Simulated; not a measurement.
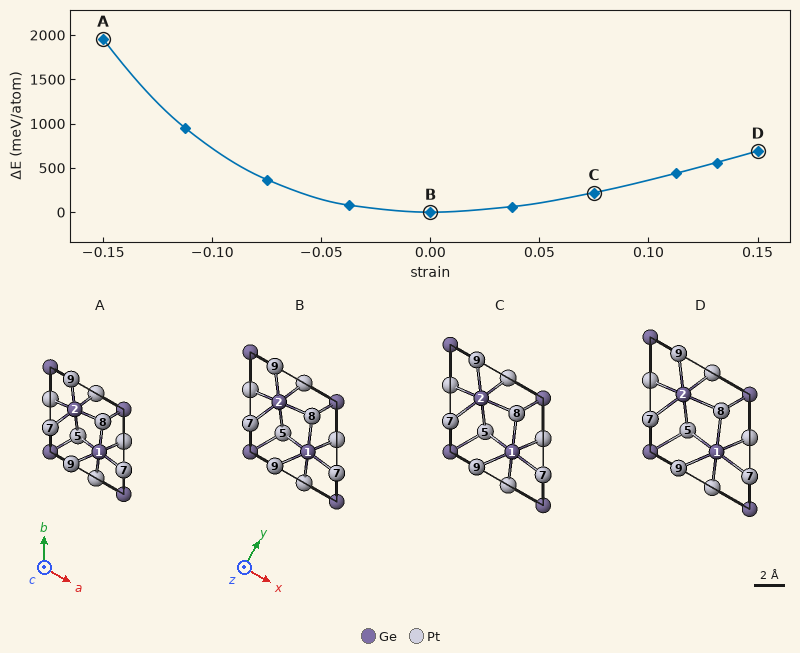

A scan of crystalline GePt2 (P-62m): the cell is strained equally along x and y, with the atoms kept at their fractional coordinates. x, y and z are the Cartesian axes of the input. The lettered frames are marked on the plot. Style: ball-and-stick. Shown: the cell of the calculation, along the c axis.

Theory: DFT PBEsol, scalar-relativistic, plane waves, PAW. (plane-wave cutoff 420 eV; k-point mesh 6 × 6 × 12; occupations gaussian; smearing width 0.15 eV; no spin polarisation). Energies (free energies at the smearing named) are counted from the relaxed crystal.

Describe the profile.

The lowest computed point lies at the strain 0.00 (0 meV/atom). At the ends of the scan the energy is 1954 meV/atom (−0.15) and 690 meV/atom (0.15). The distortion keeps the space group P-62m. At the strain −0.15 the cell of the drawing goes a 6.761 → 5.747 Å, b 6.761 → 5.747 Å.

Time and hardware: 10 of the runs behind this (PBEsol single point; inputs of 9 atoms) took 16 to 39 s of wall time each (median 24 s), on 2 threads of Intel Xeon at 2.7 GHz. The hosts were shared, so the times are rough. The program was a development build.
